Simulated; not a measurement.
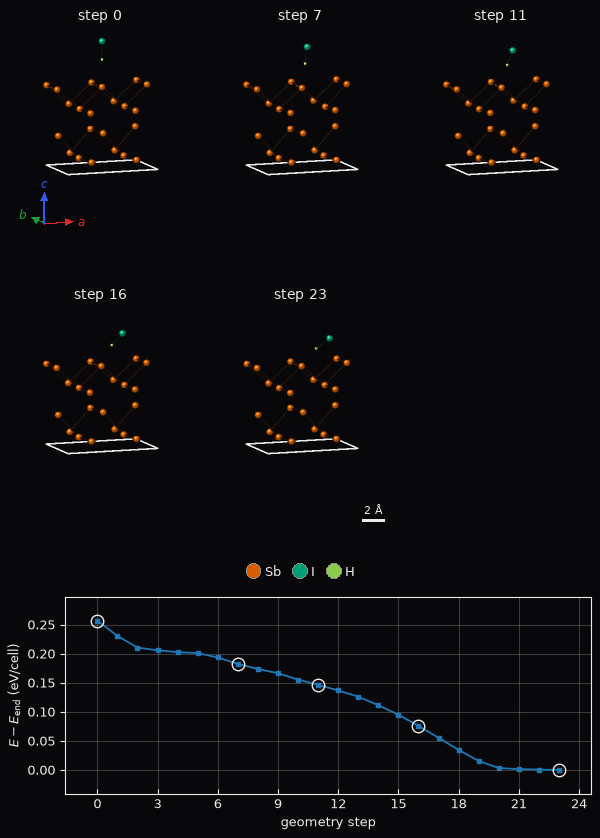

Frames of a constrained relaxation of a slab of composition Sb₁₆HI (cut from the R-3m phase), marked on the history of the run. Style: ball-and-stick. Shown: the cell of the calculation, outlined in the plane, without the vacuum (origin shifted), slightly off an axis.

Case: 1 HI a cell, inverted, over a top Sb site. The slab is the (1 1 0) face of Sb with HI on it. 8 atoms are held fixed.

All numbers below come from an electronic-structure code, DFT PBE+D3(BJ), scalar-relativistic, plane waves, PAW.

Input
```yaml
crystal:
  lattice:
    - [8.8935614042, 0.0, 0.0]
    - [0.2437186911, 6.1971408611, 0.0]
    - [0.0, 0.0, 26.2104063842]
  atoms:
    - { symbol: Sb, position: [0.0138041431, 0.2638041431, 0.3052222801] }
    - { symbol: Sb, position: [0.5138041431, 0.2638041431, 0.3052222801] }
    - { symbol: Sb, position: [0.9861958569, 0.7361958569, 0.3052222801] }
    - { symbol: Sb, position: [0.4861958569, 0.7361958569, 0.3052222801] }
    - { symbol: Sb, position: [0.7638041431, 0.7638041431, 0.3876934214] }
    - { symbol: Sb, position: [0.2638041431, 0.7638041431, 0.3876934214] }
    - { symbol: Sb, position: [0.7361958569, 0.2361958569, 0.3876934214] }
    - { symbol: Sb, position: [0.2361958569, 0.2361958569, 0.3876934214] }
    - { symbol: Sb, position: [0.5037184098, 0.2659890304, 0.4805522319] }
    - { symbol: Sb, position: [0.0037184098, 0.2659890304, 0.4805522319] }
    - { symbol: Sb, position: [0.4962815902, 0.7340109696, 0.4805522319] }
    - { symbol: Sb, position: [0.9962815902, 0.7340109696, 0.4805522319] }
    - { symbol: Sb, position: [0.2519220648, 0.7664423384, 0.5527742938] }
    - { symbol: Sb, position: [0.7519220648, 0.7664423384, 0.5527742938] }
    - { symbol: Sb, position: [0.2480779352, 0.2335576616, 0.5527742938] }
    - { symbol: Sb, position: [0.7480779352, 0.2335576616, 0.5527742938] }
    - { symbol: I, position: [0.2519220648, 0.7664423384, 0.7159003414] }
    - { symbol: H, position: [0.2519220648, 0.7664423384, 0.6500638956] }
basis:
  ecutwfc: 420
kpoints:
  mp_grid: { grid: [2, 3, 1] }
hamiltonian:
  xc: pbe
  dispersion: d3bj
scf:
  occupations: { method: gaussian, width: 0.1 }
output:
  forces: true
  eigenvalues: true
  write_density: true
  write_potential: true
  elf: true
  volumetric_format: npy
relax:
  adjacent_minimum: "off"
  f_tol: 0.04
  max_steps: 100
  constraints: [{ sites: [0, 1, 2, 3, 4, 5, 6, 7] }]
efield:
  axis: 3
  dipole_correction: true
  ramp_width: 0.04
```

Run as
```bash
dft run input.yaml --threads 4 --pin off --max-ram 10240MiB --backend cpu --events-out ev --progress --plain --runs-dir out
```

Describe the path.

The largest move is that of I17, 3.12 Å at 60° to the normal (−c side). Largest moves by element: I 3.12 Å, H 1.59 Å, Sb 0.10 Å. The lattice vectors keep their values. Near-neighbour distances that change, for instance: Sb12–Sb13 2.971 → 3.011 Å, Sb14–Sb16 2.896 → 2.920 Å, Sb9–Sb16 2.883 → 2.901 Å, I17–H18 1.726 → 1.741 Å. Bond angles that change, for instance: Sb11–Sb14–Sb12 98.8° → 96.4°, Sb15–Sb9–Sb16 98.8° → 101.1°, Sb11–Sb13–Sb15 92.8° → 94.8°. Over 23 geometry steps the energy falls by 0.257 eV per cell of the calculation. Largest force component left free by the constraints: 0.91 eV/Å at the start, 0.034 eV/Å at the end. From step 0 to 7: I17 moves most (0.90 Å), energy −74.5 meV per cell of the calculation. From step 7 to 11: I17 moves most (0.77 Å), energy −35.8 meV per cell of the calculation. From step 11 to 16: I17 moves most (0.97 Å), energy −70.7 meV per cell of the calculation. From step 16 to 23: I17 moves most (0.86 Å), energy −75.9 meV per cell of the calculation.

```tsv
step	E − E(0), meV/atom	largest force component, eV/Å
0	0.00	0.9142
1	-1.46	0.7098
2	-2.58	0.1552
3	-2.83	0.0470
4	-3.02	0.1020
5	-3.10	0.0926
6	-3.52	0.1962
7	-4.14	0.0631
8	-4.62	0.1125
9	-5.03	0.1146
10	-5.64	0.0929
11	-6.13	0.1075
12	-6.68	0.0445
13	-7.27	0.1345
14	-8.09	0.0865
15	-9.00	0.0735
16	-10.06	0.0912
17	-11.20	0.1037
18	-12.36	0.0977
19	-13.41	0.0498
20	-14.09	0.0667
21	-14.19	0.0452
22	-14.24	0.0563
23	-14.27	0.0339
```

Limits of the set-up: the periodic images lie only 6.2 Å apart, so the values are limited by the cell's size.

Time and hardware: the PBE+D3(BJ) relaxation behind this (18 atoms in its input) took 15 min (wall time) on 4 threads of Arm Neoverse V2, with a peak memory of 3.5 GiB. The host was shared, so the time is rough. The program was a development build.
